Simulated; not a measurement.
```yaml
crystal:
  lattice:
    - [3.41000, 0.00000, 0.00000]
    - [-1.70500, 2.95315, 0.00000]
    - [0.00000, 0.00000, 26.66000]
  atoms:
    - { symbol: Zr, position: [0.00000, 0.00000, 0.12216] }
    - { symbol: Zr, position: [0.66667, 0.33333, 0.45550] }
    - { symbol: Zr, position: [0.33333, 0.66667, 0.78883] }
    - { symbol: Zr, position: [0.66667, 0.33333, 0.21117] }
    - { symbol: Zr, position: [0.33333, 0.66667, 0.54450] }
    - { symbol: Zr, position: [0.00000, 0.00000, 0.87784] }
    - { symbol: Cl, position: [0.33333, 0.66667, 0.05698] }
    - { symbol: Cl, position: [0.00000, 0.00000, 0.39031] }
    - { symbol: Cl, position: [0.66667, 0.33333, 0.72365] }
    - { symbol: Cl, position: [0.33333, 0.66667, 0.27635] }
    - { symbol: Cl, position: [0.00000, 0.00000, 0.60969] }
    - { symbol: Cl, position: [0.66667, 0.33333, 0.94302] }
```

Space group R-3m; computed pressure about 2 GPa in this cell.

All numbers below come from DFT PBE, scalar-relativistic, plane waves, PAW.

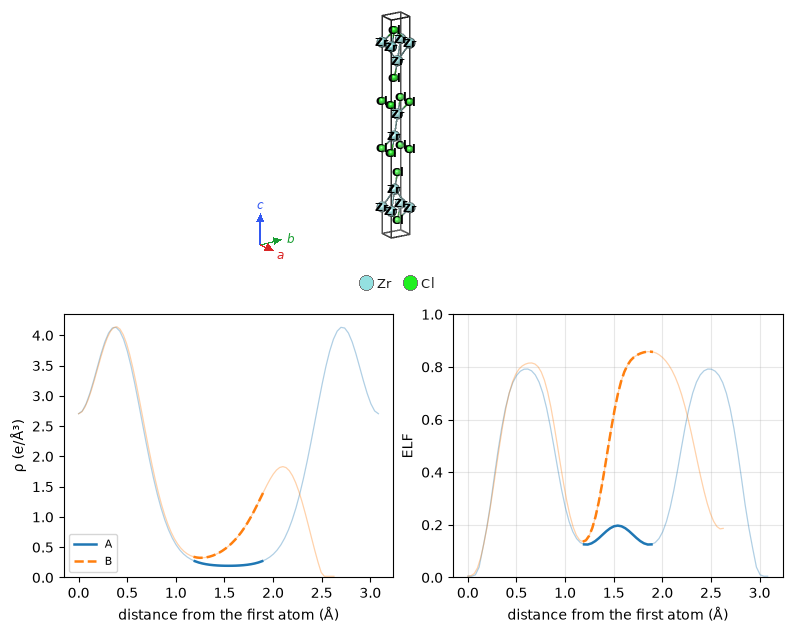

ZrCl. Valence charge density (pseudo) and ELF along straight lines between neighbouring atoms. Thin, pale parts lie inside the atomic spheres. The structure is drawn too.

In a PAW calculation such maps are meaningful between the atoms, not at the nuclei.

### Which curve belongs to which contact (Zr–Cl and Zr–Zr)? The first atom named is at distance zero.

Curve A: Zr–Zr (3.08 Å): ρ is about 0.19 e/Å³ halfway; the ELF is about 0.20 at the midpoint; no shared electron pair shows on this line. Curve B: Zr–Cl (2.63 Å): the density is about 0.33 e/Å³ at the midpoint; the ELF peaks at about 0.85 in the valence shell of Cl, 0.8 Å from its nucleus, and is about 0.25 at the midpoint (no shared electron pair shows on this line).

Timing: the PBE relaxation behind this (4 atoms in its input) needed 12 min of wall time on one thread of Arm Neoverse N1, with a peak memory of 0.84 GiB. Command: `dft run input.yaml --threads 1 --pin off --max-ram 2560MiB --backend cpu --events-out ev --progress --plain --runs-dir out`. The host was shared, and the program was a development build.
